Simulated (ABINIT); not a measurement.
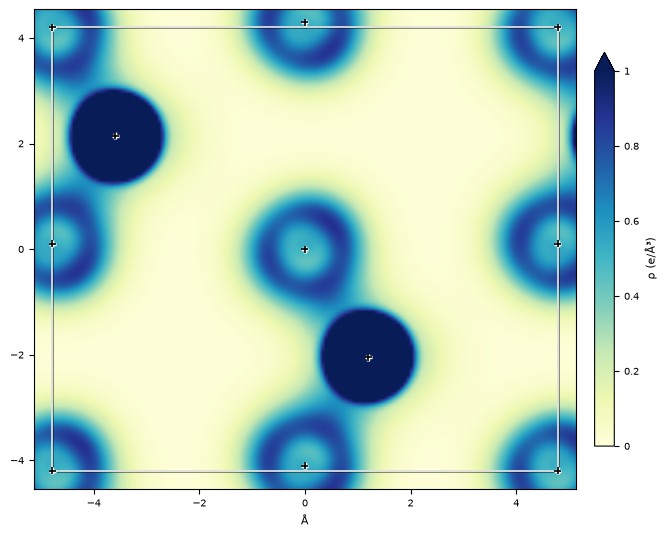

The valence pseudo-density on a plane through atoms (crosses mark nuclei in the plane).

All numbers below come from Kohn-Sham DFT of a periodic cell, TB-mBJ, JTH PAW LDA v2.0 (ABINIT).

Candidates:
A. GeSe2, a = 5.94 Å, b = 5.94 Å, c = 9.57 Å, α = 90.00°, β = 90.00°, γ = 90.00°. Space group I-42d; a structure from a database of computed crystals, not necessarily the ambient phase.
B. MoS2, a = 3.16 Å, b = 3.16 Å, c = 18.45 Å, α = 90.00°, β = 90.00°, γ = 120.00°. Space group R3m.

Question: Which system is this?

Answer: Candidate A: GeSe2 on the (11̄0) plane of the conventional cell, which holds Se and Ge. Ge–Se (2.37 Å): the density is about 0.66 e/Å³ at the midpoint.

Cost: of two timed runs behind this (TB-mBJ band structure; inputs of 3 to 6 atoms), the shorter took 19 min of wall time and the longer 25 min, on 1 to 4 threads or MPI ranks of Arm Neoverse V2. The hosts were shared, so the times are rough.
